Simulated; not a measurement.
**Geometry relaxation of WSi₂ (part 2 of 2)**

Continued. System: WSi₂ (slab, 6 atoms in the cell). Method: DFT PBEsol, scalar-relativistic, plane waves, PAW, no spin polarisation; cutoff 420 eV, 9×9×1 k-mesh, Gaussian smearing of 0.1 eV. The structure derives from an entry of the Crystallography Open Database. The input holds or restrains some coordinates. It belongs to a series of runs on one base structure; here: clean slab, lower half held.

Geometry of the input (Å; fractional positions):
```
3.2025  0.0000  0.0000
0.0000  3.2025  0.0000
0.0000  0.0000  23.4949
Si 0.0000  0.0000  0.3618
W  0.5000  0.5000  0.4168
Si 0.0000  0.0000  0.4719
Si 0.5000  0.5000  0.5281
W  0.0000  0.0000  0.5832
Si 0.5000  0.5000  0.6382
```

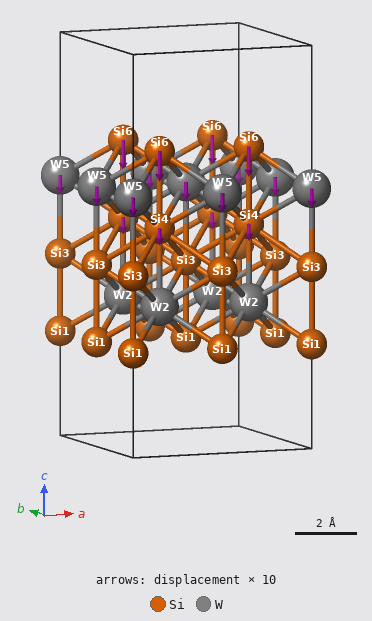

Fig. 1: The starting structure with the displacements as pink arrows, magnified 10 times (ball-and-stick view of the 2 × 2 repeat of the cell, with the vacuum cut short, seen slightly off an axis). After 3 geometry steps the energy has fallen by 4.4 meV per atom. Largest force component left free by the constraints: 0.36 eV/Å at the start, 0.0041 eV/Å at the end. The atom that moves furthest is Si6 (0.10 Å). Largest moves by element: Si 0.10 Å, W 0.07 Å. The cell stays as it was. Among the contacts that change: Si3–W5 2.614 → 2.549 Å, W2–Si4 2.614 → 2.557 Å, Si4–Si6 2.587 → 2.543 Å, Si3–Si4 2.622 → 2.593 Å. (Atoms are counted from 1 in the order of the input.)

```
WARN: The input density's exchange-correlation potential varies sharply where the density is thin. Do not read a vacuum level from v_tot or v_xc, or from such a field of the output density. On a cell that repeats whose density bears no net charge and no dipole along the vacuum's axis use v_es (v_loc + v_h of the components); under efield.dipole_correction with no amplitude use v_es + v_field, which holds any external_charges[].barrier, or the levels of the report's work_function block, which leave it out; under a non-zero efield.amplitude the vacuum is tilted and has no level; on a cell that repeats and bears such a dipole with no correction it is tilted too, and efield.dipole_correction with no amplitude gives each side of its ramp a level where efield: is served; in a cell that repeats whose density bears a net charge (total_charge, or a fill off its count) it is curved and has none; of a slab under crystal.periodic whose density bears no net charge use v_es, which has a level on each side, short of where the two are joined; of another it falls or rises all the way out and has none; of a slab beside external_charges read slab_vacuum_level instead, which it has where they leave it neutral. The grid or the basis barely resolves most such structure, and the values can differ between equally converged runs; as a rule a tighter scf.convergence.dr2_threshold does not remove it. Where the density itself ripples (under the LDA too) a higher basis.ecutwfc lessens it. The files hold the spikes' plane waves up to the density's cutoff. Files: v_tot and the like, and their columns of v_z.tsv (output.write_potential); v_xc and the like, and their columns of v_comp_z.tsv (output.write_potential_components); where files of the output density stand in their place, no point of their own thin density is over the threshold below, and this is of outcome.potential() and, of a run that writes arrays (npy), the arrays of these names. Measured: with its Gaussian average of σ = 0.25 Å subtracted twice, the exchange-correlation potential is over 0.1 eV at 7 of the grid points where the equally averaged density (valence and model cores) is under 1e-3 e/Å³, and 0.150 eV at the most among them, at an averaged density of 1.2e-7 e/Å³. See output.write_potential in the manual, Limitations
SCF converged after 6 iterations
Free energy (F): -22998.261704 eV
Harris-Foulkes:  -22998.261704 eV  (|F-HF|=1.44e-9)
Internal energy: -22998.239256 eV  (E = F + TS)
E sigma→0 (E₀):  -22998.250480 eV
Entropy (-TS):   -0.022448 eV (-3.741 meV/atom)
Fermi energy:    2.504497 eV
Dipole field:    D = 0.002231 V/Å  (p = 0.002971 e·Å, saw-weighted, corrected)
Work function:   Φ+ = 4.5643 eV   Φ− = 4.6167 eV
Levels:          The Fermi level and band energies are counted from a zero that moves with the ramp; work functions are not
--- Per-component energies (eV) ---
  E_band       = -766.947916
  E_kinetic    = 1074.613121
  E_local      = -33435.630753  (includes V_loc(G=0)·N_el)
  E_nonlocal   = 110.366841
  E_hartree    = 16209.662861
  E_xc         = -753.834995
  E_vxc        = -670.606570  (∫ρ·V_xc dr)
  E_paw        = -18868.050205  (= ΣΔE_a)
  E_vpaw       = -265.009704  (= ΣTr[D̂ρ^β])
  E_aug_tail   = -0.000129  (compensation charges beyond the density's cutoff)
  E_efield     = 0.000003  (sawtooth field / dipole correction)
  E_vefield    = 0.003462  (∫n·V_field dr)
  E_ewald      = 12664.064173
  E_core_change = 0.569827  (= ΣΔE_core)
  E_smearing   = -0.022448  (= −TS)
  E_closure    = 0.000000  (closes the sum)
  Σ components = -22998.261704   (vs F -22998.261704, Δ=0.00e0)
--- Forces (eV/Å), atoms counted from 1 ---
  atom   1  Si     0.00000000     0.00000000     0.22894073
  atom   2  W      0.00000000    -0.00000000     0.00009831
  atom   3  Si    -0.00000000    -0.00000000    -0.22569175
  atom   4  Si    -0.00000000    -0.00000000    -0.00409584
  atom   5  W      0.00000000    -0.00000000     0.00065420
  atom   6  Si     0.00000000    -0.00000000     0.00013997
  max |Σ_I F_I| component: 4.56e-5 eV/Å
--- Band table (eV; the first three rows and the last of 15) ---
  k-point 0: bands = ["-71.0707", "-71.0580", "-35.3720", "-35.3579", "-35.3297", "-35.3297", "-35.3289", "-35.3289", "-10.8773", "-8.8365", "-6.9917", "-3.8838", "-2.6880", "-1.0637", "-0.7527", "0.2666", "0.2666", "0.5164", "1.9225", "1.9225", "3.0638", "3.3571", "3.4865", "3.5839", "3.5839", "3.8966", "5.2807", "5.2807"]
  k-point 1: bands = ["-71.0698", "-71.0571", "-35.3689", "-35.3569", "-35.3560", "-35.3547", "-35.3272", "-35.3264", "-10.6822", "-8.6162", "-6.8559", "-3.8653", "-2.5382", "-1.3799", "-0.7616", "-0.1095", "0.3591", "0.3937", "1.5887", "1.9638", "2.3906", "2.5889", "3.0715", "3.7047", "3.8159", "4.6796", "4.7897", "6.2704"]
  k-point 2: bands = ["-71.0675", "-71.0547", "-35.4246", "-35.4235", "-35.3604", "-35.3480", "-35.3207", "-35.3201", "-10.1134", "-7.9853", "-6.4694", "-4.0462", "-2.4532", "-2.1220", "-1.1124", "-0.4056", "0.2814", "0.5134", "0.9971", "1.3272", "1.5974", "2.3050", "3.0092", "3.2505", "4.1205", "4.4838", "5.7094", "6.3695"]
  k-point 14: bands = ["-71.0554", "-71.0426", "-35.5195", "-35.5188", "-35.5173", "-35.5165", "-35.3220", "-35.3123", "-6.8198", "-6.6014", "-4.5705", "-3.9901", "-3.0589", "-2.1214", "-1.4456", "-1.3573", "-1.3197", "-0.9946", "0.0971", "0.5396", "0.9124", "0.9482", "3.4787", "3.5990", "5.3855", "5.6042", "5.6633", "6.0482"]
--- Relaxed structure (4 steps of the walk, 4 accepted, 0 SCFs on fresh bases) ---
  F+E_penalty+E_count = -22998.26170400 eV   max|allowed force component| = 4.096e-3 eV/Å
  atoms:
    - { symbol: Si, position: [0.0, 0.0, 0.3617807923] }
    - { symbol: W, position: [0.49999999999999994, 0.49999999999999994, 0.41683582629999993] }
    - { symbol: Si, position: [0.0, 0.0, 0.47189086039999995] }
    - { symbol: Si, position: [0.49999999999999994, 0.49999999999999994, 0.5256715107132085] }
    - { symbol: W, position: [-3.955773628931805e-18, 8.419367023871723e-34, 0.5803889447865516] }
    - { symbol: Si, position: [0.49999999999999994, 0.49999999999999994, 0.6338901773341177] }
```

Trajectory as extended XYZ (Å, eV, eV/Å), 4 frames, from step=1 to step=4
```
6
Lattice="3.2025 0.0000 0.0000 0.0000 3.2025 0.0000 0.0000 0.0000 23.4949" Properties=species:S:1:pos:R:3:forces:R:3 step=1 energy=-22998.23551
Si    0.0000    0.0000    8.5000    0.0000   0.0000   0.2099
W     1.6013    1.6013    9.7935    0.0000   0.0000   0.3573
Si    0.0000    0.0000   11.0870    0.0000   0.0000   0.0987
Si    1.6013    1.6013   12.4079    0.0000   0.0000  -0.0987
W     0.0000    0.0000   13.7014    0.0000   0.0000  -0.3573
Si    1.6013    1.6013   14.9949    0.0000   0.0000  -0.2099
6
Lattice="3.2025 0.0000 0.0000 0.0000 3.2025 0.0000 0.0000 0.0000 23.4949" Properties=species:S:1:pos:R:3:forces:R:3 step=2 energy=-22998.25905
Si    0.0000    0.0000    8.5000    0.0000   0.0000   0.2377
W     1.6013    1.6013    9.7935    0.0000   0.0000  -0.0297
Si    0.0000    0.0000   11.0870    0.0000   0.0000  -0.2593
Si    1.6013    1.6013   12.3588    0.0000   0.0000  -0.1222
W     0.0000    0.0000   13.6233    0.0000   0.0000   0.2525
Si    1.6013    1.6013   14.9063    0.0000   0.0000  -0.0792
6
Lattice="3.2025 0.0000 0.0000 0.0000 3.2025 0.0000 0.0000 0.0000 23.4949" Properties=species:S:1:pos:R:3:forces:R:3 step=3 energy=-22998.26135
Si    0.0000    0.0000    8.5000    0.0000   0.0000   0.2320
W     1.6013    1.6013    9.7935    0.0000   0.0000   0.0002
Si    0.0000    0.0000   11.0870    0.0000   0.0000  -0.2255
Si    1.6013    1.6013   12.3548    0.0000   0.0000  -0.0367
W     0.0000    0.0000   13.6339    0.0000   0.0000   0.0724
Si    1.6013    1.6013   14.9021    0.0000   0.0000  -0.0426
6
Lattice="3.2025 0.0000 0.0000 0.0000 3.2025 0.0000 0.0000 0.0000 23.4949" Properties=species:S:1:pos:R:3:forces:R:3 step=4 energy=-22998.26170
Si    0.0000    0.0000    8.5000    0.0000   0.0000   0.2289
W     1.6013    1.6013    9.7935    0.0000   0.0000   0.0001
Si    0.0000    0.0000   11.0870    0.0000   0.0000  -0.2257
Si    1.6013    1.6013   12.3506    0.0000   0.0000  -0.0041
W     0.0000    0.0000   13.6362    0.0000   0.0000   0.0007
Si    1.6013    1.6013   14.8932    0.0000   0.0000   0.0001
```

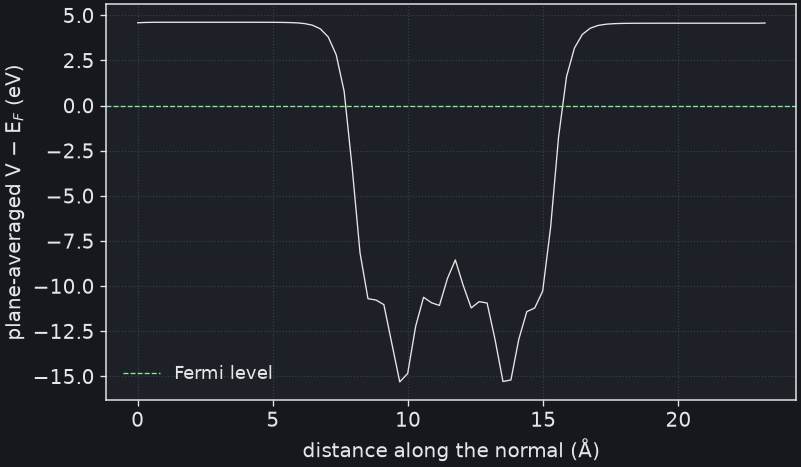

Fig. 2: Plane average of the electrostatic potential energy of an electron across the cell, from the Fermi level. The vacuum level lies 4.56 eV above the Fermi level on the upper side and 4.62 eV on the lower.

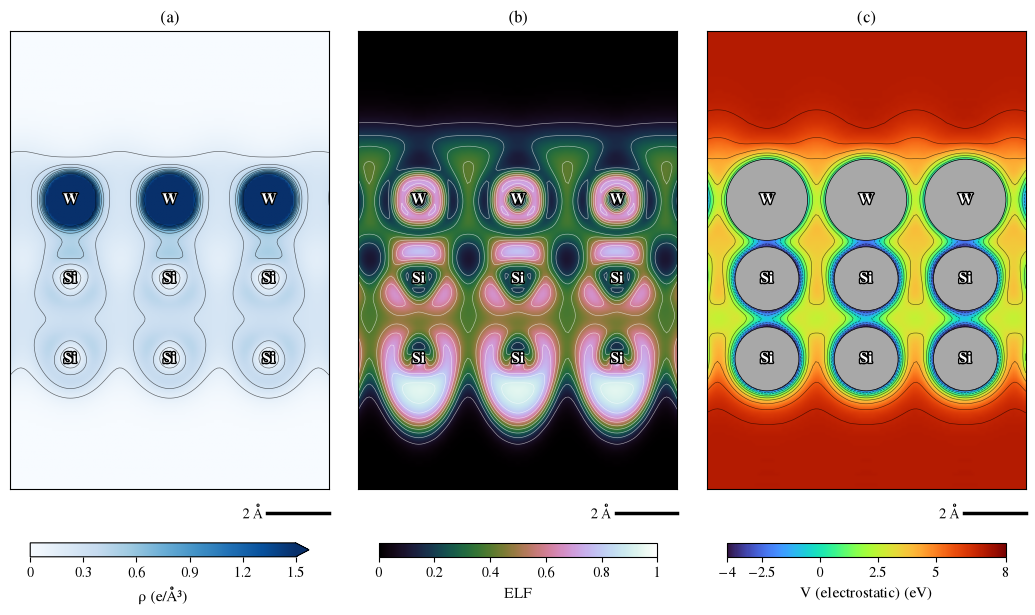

Fig. 3: (a) valence electron density; (b) ELF; (c) electrostatic potential energy of an electron on the (100) plane of the calculation cell, a cut from vacuum to vacuum. Grey discs, where drawn, cover atomic cores. The section cuts through Si and W sites. Si–W (2.55 Å): ρ at the midpoint is about 0.48 e/Å³; the ELF is about 0.45 at the midpoint. Si–Si (2.59 Å): ρ at the midpoint is about 0.33 e/Å³, a local maximum along the line; the ELF is about 0.45 at the midpoint. The density dies away to nearly zero in the vacuum. The strong features right at W lie inside the PAW spheres (semicore, d or f shells) and say nothing about bonding. In a PAW calculation such maps are meaningful between the atoms, not at the nuclei.

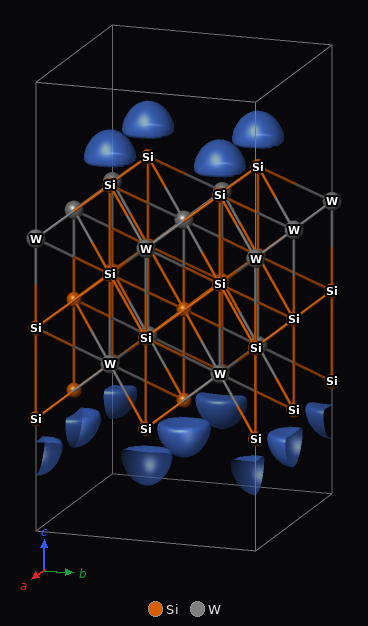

Fig. 4: Isosurface of the ELF at 0.85 (blue), seen slightly off an axis. Only the valence region is drawn (cores and ρ < 0.01 e/Å³ removed). Sticks mark near contacts. Along the contacts the grid gives the following. Si–Si (2.54 Å): the ELF is about 0.50 at the midpoint. Si–W (2.55 Å): the ELF is about 0.45 at the midpoint.

Key numbers

- outcome: converged under the restraints of the input
- electrons treated: 44
- free energy: −22998.2617 eV
- work function, top face: 4.56 eV
- work function, bottom face: 4.62 eV
- Fermi energy: 2.504 eV
- gap on the k-point mesh: none (metallic)
- final volume: 240.96 Å³
- work function (upper face): 4.56 eV
- largest force (length of the vector) at the end, held atoms and coordinates included: 0.229 eV/Å
- wall time: 20 s (CPU time 40 s)
- peak memory: 0.46 GiB

The program warns: the exchange-correlation potential is rough where the density is thin. Spin–orbit coupling is left out, which matters for W.

Hardware: one thread of Intel Xeon 6975P-C (Granite Rapids). The host was shared, and the program was a development build.
